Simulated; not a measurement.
# What a change does: single-point calculation on BN

System: BN (R3m, 2 atoms in the cell).
Method of run A: DFT PBEsol, scalar-relativistic, plane waves, PAW, no spin polarisation.

The structure derives from a Materials Project entry. Text and figures count atoms from 1; the logs count them from 0 in places.

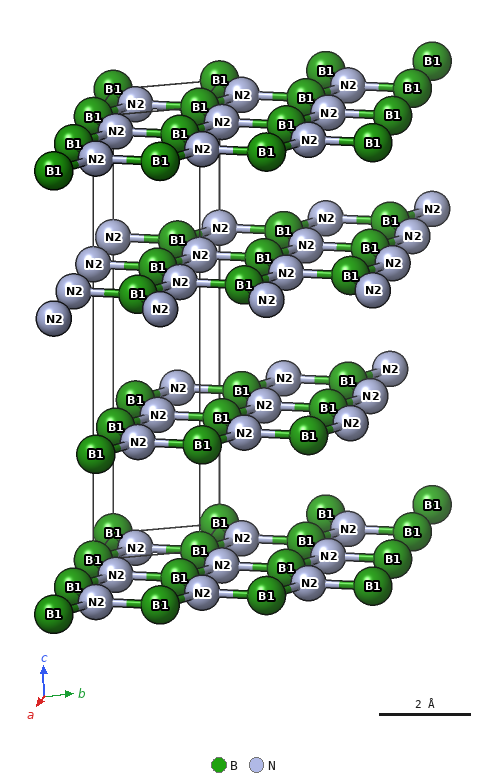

Fig. 1: The structure (ball-and-stick view of the cell 3 times as large as that of the calculation, set on its symmetry axes, repeated 3 × 3 × 1, seen slightly off an axis; atoms are numbered from 1 in the order of the input).

The input, run A:
```yaml
crystal:
  lattice:
    - [1.2511217832, 0.7223354983, 3.3729344033]
    - [-1.2511217832, 0.7223354983, 3.3729344033]
    - [0.0, -1.4446709967, 3.3729344033]
  atoms:
    - { symbol: B, position: [0.9996712, 0.9996712, 0.9996712] }
    - { symbol: "N", position: [0.3327618, 0.3327618, 0.3327618] }
basis:
  ecutwfc: 420
kpoints:
  mp_grid: { grid: [12, 12, 12] }
hamiltonian:
  xc: pbesol
scf:
  occupations: { method: gaussian, width: 0.05 }
output:
  forces: true
  stress: true
  eigenvalues: true
  write_density: true
  write_potential: true
  elf: true
  volumetric_format: npy
```

Launched with:
```bash
dft run input.yaml --threads 2 --pin off --max-ram 5120MiB --backend cpu --events-out ev --progress --plain --runs-dir out
```

Hardware: 2 threads of AMD EPYC (Zen 5), 64 GiB of memory available, shared host.

Output, shortened to warnings, some set-up lines, iterations and results (run A):
```
Basis set: ecut = 420 eV, 359 PW (Γ), FFT grids on a1−a2, a2, −a2+a3, exchange–correlation on 36×50×36 points (8 copies of the dense FFT grid, shifted against one another)
Symmetry: 6 space group operations
k-points: 189 of 1728 (time reversal used)
Initial density: superposition of atomic densities (neutral atoms: chi_scale 0, normalization atom), corrected by the library's trained network
[...]
SCF iter   1: F=—  HF=-533.781612 eV  |F-HF|=—  |Δ(HF+E_count)|=         —  Δρ=8.83e-3  dr2=1.29e-2  ethr=1.77e-3  ⟨swp⟩=4.1  Hψ=9898  notcnv=0
SCF iter   2: F=—  HF=-533.778917 eV  |F-HF|=—  |Δ(HF+E_count)|=   2.70e-3  Δρ=3.11e-3  dr2=1.23e-3  ethr=1.61e-4  ⟨swp⟩=2.9  Hψ=4303  notcnv=0
SCF iter   3: F=—  HF=-533.778637 eV  |F-HF|=—  |Δ(HF+E_count)|=   2.80e-4  Δρ=8.65e-4  dr2=8.08e-5  ethr=1.53e-5  ⟨swp⟩=2.6  Hψ=2368  notcnv=0
SCF iter   4: F=—  HF=-533.778702 eV  |F-HF|=—  |Δ(HF+E_count)|=   6.50e-5  Δρ=1.36e-4  dr2=1.47e-6  ethr=1.01e-6  ⟨swp⟩=2.6  Hψ=2166  notcnv=0
SCF iter   5: F=-533.778706 eV  HF=-533.778705 eV  |F-HF|=7.19e-8  |Δ(HF+E_count)|=   3.42e-6  Δρ=1.75e-5  dr2=1.72e-8  ethr=1.84e-8  ⟨swp⟩=2.9  Hψ=2257  notcnv=0
SCF iter   6: F=-533.778706 eV  HF=-533.778706 eV  |F-HF|=2.84e-10  |Δ(HF+E_count)|=   7.90e-8  Δρ=1.47e-6  dr2=3.75e-10  ethr=2.15e-10  ⟨swp⟩=5.2  Hψ=7540  notcnv=0
SCF 1 converged in 6 iterations: F = -533.778706 eV  dr2 = 3.75e-10
SCF converged after 6 iterations
Free energy (F): -533.778706 eV
Harris-Foulkes:  -533.778706 eV  (|F-HF|=2.84e-10)
Internal energy: -533.778706 eV  (E = F + TS)
E sigma→0 (E₀):  -533.778706 eV
Fermi energy:    6.576819 eV
--- Per-component energies (eV) ---
  E_band       = -20.902105
  E_kinetic    = 182.841938
  E_local      = -353.565074  (includes V_loc(G=0)·N_el)
  E_nonlocal   = 58.018760
  E_hartree    = 114.234571
  E_xc         = -91.228680
  E_vxc        = -113.682394  (∫ρ·V_xc dr)
  E_paw        = -198.938128  (= ΣΔE_a)
  E_vpaw       = -22.984686  (= ΣTr[D̂ρ^β])
  E_aug_tail   = 0.000095  (compensation charges beyond the density's cutoff)
  E_ewald      = -245.184997
  E_core_change = 0.042810  (= ΣΔE_core)
  E_smearing   = -0.000000  (= −TS)
  E_closure    = -0.000000  (closes the sum)
  Σ components = -533.778706   (vs F -533.778706, Δ=0.00e0)
--- Forces (eV/Å), atoms counted from 1 ---
  atom   1  B      0.00000000     0.00000000    -0.00273551
  atom   2  N      0.00000000    -0.00000000     0.00277798
  max |Σ_I F_I| component: 4.25e-5 eV/Å
--- Stress (GPa, compression-positive) ---
        0.846753      -0.000000       0.000000
        0.000000       0.846753       0.000000
        0.000000       0.000000       0.471398
  P = ⅓ Tr σ = 0.7216 GPa (7.216 kbar)
```

For run B the input was changed thus:
```diff
-  xc: pbesol
+  xc: pbe
+  algorithm: direct_min
+  mixing: { algorithm: broyden, beta: 0.1 }
-  write_density: true
-  write_potential: true
-  elf: true
-  volumetric_format: npy
```

How does run B compare with run A?

The total energies belong to different methods, so their difference says nothing on which is more stable or more accurate. The gap on the mesh goes from 4.19 to 4.29 eV. The pressure goes from 0.72 to 3.56 GPa. The functional changes from PBEsol to PBE. Along LDA, PBEsol, PBE and RPBE the binding weakens and the preferred volume grows, so the same cell is under more pressure with the later ones.

Output, shortened to warnings, some set-up lines, iterations and results (run B):
```
Basis set: ecut = 420 eV, 359 PW (Γ), FFT grids on a1−a3, a2−a3, a3, exchange–correlation on 36×36×50 points (8 copies of the dense FFT grid, shifted against one another)
Symmetry: 6 space group operations
k-points: 189 of 1728 (time reversal used)
Initial density: superposition of atomic densities (neutral atoms: chi_scale 0, normalization atom), corrected by the library's trained network
[...]
SCF iter   1: F=—  HF=-542.407479 eV  |F-HF|=—  |Δ(HF+E_count)|=         —  Δρ=1.74e-3  dr2=1.81e-4  ethr=1.77e-3  ⟨swp⟩=7.6  Hψ=7588  notcnv=0
SCF iter   2: F=—  HF=-542.408256 eV  |F-HF|=—  |Δ(HF+E_count)|=   7.76e-4  Δρ=2.95e-4  dr2=1.14e-5  ethr=1.38e-7  ⟨swp⟩=2.0  Hψ=6069  notcnv=0
SCF iter   3: F=—  HF=-542.408255 eV  |F-HF|=—  |Δ(HF+E_count)|=   9.20e-7  Δρ=7.28e-5  dr2=6.86e-7  ethr=1.38e-7  ⟨swp⟩=3.0  Hψ=2796  notcnv=0
SCF iter   4: F=-542.408254 eV  HF=-542.408254 eV  |F-HF|=8.01e-9  |Δ(HF+E_count)|=   2.27e-7  Δρ=7.12e-6  dr2=1.06e-8  ethr=8.57e-9  ⟨swp⟩=2.0  Hψ=2269  notcnv=0
SCF 1 converged in 4 iterations: F = -542.408254 eV  dr2 = 1.06e-8
  Residual-converged pass: ⟨swp⟩=3.1  Hψ=3053  notcnv=0  max |occ|·‖R‖ = 6.7e-6 eV (tolerance 6.7e-6 eV)  dr2=1.28e-8  dr2_onsite=2.88e-10  max |Δocc| = 0.0e0
SCF converged after 4 iterations
Stability not checked: this state was not tested for a lower state beside it, because a direct minimisation reached the state, and no test of it is asked (direct_minimisation; see scf.lower_state_search)
Free energy (F): -542.408254 eV
Harris-Foulkes:  -542.408254 eV  (|F-HF|=8.01e-9)
Internal energy: -542.408254 eV  (E = F + TS)
E sigma→0 (E₀):  -542.408254 eV
Fermi energy:    6.715823 eV
--- Per-component energies (eV) ---
  E_band       = -20.283457
  E_kinetic    = 183.510071
  E_local      = -354.681649  (includes V_loc(G=0)·N_el)
  E_nonlocal   = 57.848518
  E_hartree    = 115.160594
  E_xc         = -92.229667
  E_vxc        = -114.425442  (∫ρ·V_xc dr)
  E_paw        = -206.831223  (= ΣΔE_a)
  E_vpaw       = -22.856929  (= ΣTr[D̂ρ^β])
  E_aug_tail   = 0.000098  (compensation charges beyond the density's cutoff)
  E_ewald      = -245.184997
  E_smearing   = -0.000000  (= −TS)
  E_closure    = -0.000000  (closes the sum)
  Σ components = -542.408254   (vs F -542.408254, Δ=0.00e0)
--- Forces (eV/Å), atoms counted from 1 ---
  atom   1  B      0.00000000     0.00000000    -0.00303471
  atom   2  N      0.00000000    -0.00000000     0.00276827
  max |Σ_I F_I| component: 2.66e-4 eV/Å
--- Stress (GPa, compression-positive) ---
        4.160500       0.000000       0.000000
        0.000000       4.160500       0.000000
       -0.000000       0.000000       2.365471
  P = ⅓ Tr σ = 3.5622 GPa (35.622 kbar)
```

The two runs side by side:

| quantity | run A | run B |
| --- | --- | --- |
| outcome | converged | converged |
| free energy per atom (eV) | −266.8894 | −271.2041 |
| gap on the mesh (eV) | 4.19 | 4.29 |
| pressure (GPa) | 0.72 | 3.56 |
| largest force (eV/Å) | 0.003 | 0.003 |
| SCF iterations | 6 | – |
| irreducible k-points | 189 | 189 |
| plane waves at Γ | 359 | 359 |
| wall time (shared host) | 1 s | 1.1 s |
